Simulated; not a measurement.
Ti

Input file:

```
crystal:
  lattice:
    - [2.9499978604, 0.0553124599, 0.0]
    - [-1.4270969348, 2.5271168583, 0.0]
    - [0.0, 0.0, 4.686]
  atoms:
    - { symbol: Ti, position: [0.3333333333, 0.6666666667, 0.25] }
    - { symbol: Ti, position: [0.6666666667, 0.3333333333, 0.75] }
basis:
  ecutwfc: 420
kpoints:
  mp_grid: { grid: [18, 18, 10] }
hamiltonian:
  xc: pbesol
scf:
  occupations: { method: gaussian, width: 0.15 }
output:
  forces: true
  stress: true
  eigenvalues: true
  write_density: true
  write_potential: true
  elf: true
  volumetric_format: npy
```

Run with:

```sh
dft run input.yaml --threads 1 --pin off --max-ram 2560MiB --backend cpu --events-out ev --progress --plain --runs-dir out
```

Below, planes, directions and counts refer to the conventional cell (a = 2.90 Å, b = 4.69 Å, c = 2.95 Å, α = 90.00°, β = 118.38°, γ = 90.00°).

Space group P2₁/m; changed on purpose from its base cell (strain +0.0375 x Voigt [0, 0, 0, 0, 0, 1], atoms carried along); computed pressure about −6 GPa in this cell; computed without spin polarisation.

Theory: DFT PBEsol, scalar-relativistic, plane waves, PAW.

Core electrons are frozen (PAW), and the valence fields are smoothed inside the atomic spheres.

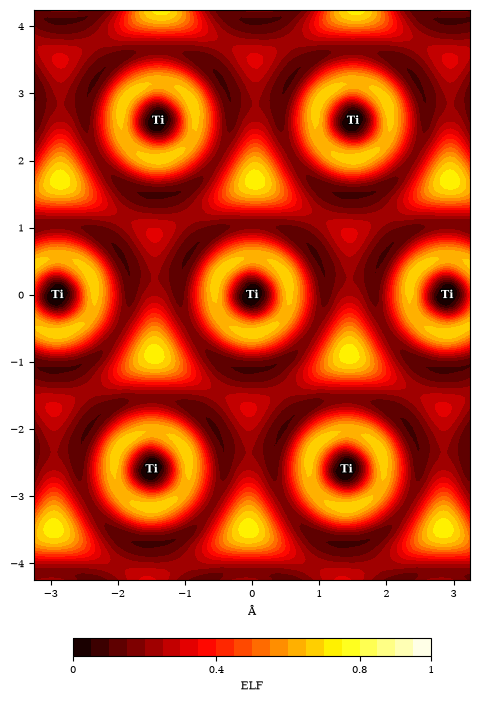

Figure 1. Electron localisation function on the (010) plane of the conventional cell.

Q: Interpret the plot.

A:
- The section cuts through Ti sites.
- Ti–Ti (2.90 Å): the ELF is about 0.25 at the midpoint; no shared electron pair shows on this line.
- Ti–Ti (2.95 Å): the ELF is about 0.25 at the midpoint; no localised pair shows between them.
- Ti–Ti (3.00 Å): the ELF is about 0.30 at the midpoint; no shared electron pair shows on this line.
- The ELF has a maximum of about 0.75 in the space between the atoms, on no atom or two-centre bond.
- The features right at Ti lie inside the PAW spheres, where the map follows smoothed inner orbitals and isn't to be read closely.

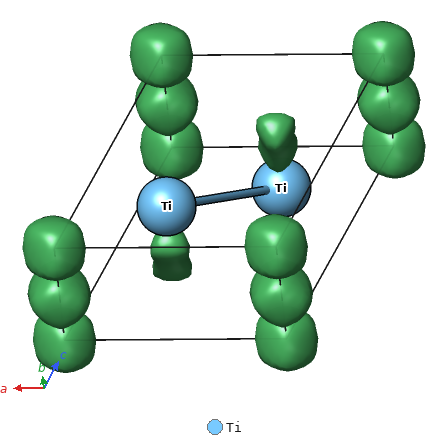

Figure 2. Isosurface of the electron localisation function at 0.65 (green), seen at an oblique angle. Only the valence region is drawn (cores and ρ < 0.01 e/Å³ removed). Sticks mark near contacts.

Q: Where are the electrons localised?

A: The surface consists of four pockets between the atoms, centred on no nucleus (multi-centre or interstitial), counted in one cell of 2 atoms. Regions shared between cells count once. There are no localised bonds or lone pairs at this value. Profiles from the grid: Ti–Ti (2.88 Å): the ELF is about 0.20 at the midpoint: no localised pair shows between them.

Q: Does the calculation give a band gap?

A: It has no gap at the Fermi level at this level of theory.

Timing: the PBEsol single point behind this (2 atoms in its input) took 66 s of wall time on one thread of Intel Xeon at 2.5 GHz (Skylake/Cascade Lake), with a peak memory of 0.72 GiB. The host was shared, and the program was a development build.
